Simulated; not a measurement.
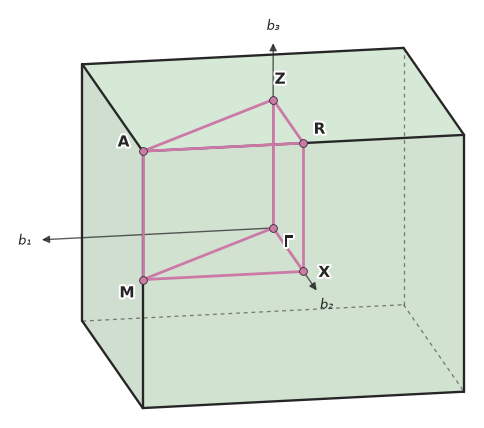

For ZnPt, a calculation's input that goes back to an entry of the Crystallography Open Database (an earlier step may have relaxed or displaced it): the figure shows the first Brillouin zone with its special points and a band path. Geometry calculated from the standardised cell; symmetry tolerance 0.002 Å.

Labels and path follow the convention of Hinuma et al. (2017), as computed by seekpath; the arrows show the directions of the reciprocal primitive vectors b₁, b₂, b₃.

What lattice type do the shape and the labels point to?

Answer. A primitive tetragonal lattice (tP; extended symbol tP1). The zone is a parallelepiped in its combinatorial type: 6 faces (6 with 4 edges), 12 edges, 8 vertices.

Write the standard path through the labelled points.

Answer. Γ–X–M–Γ–Z–R–A–Z | X–R | M–A

Cost: a run of the r2SCAN single point behind this (2 atoms in its input) needed 50 s (wall time) on one thread of Arm Neoverse V1, with a peak memory of 0.59 GiB. The host was shared with other jobs. The program was a development build.
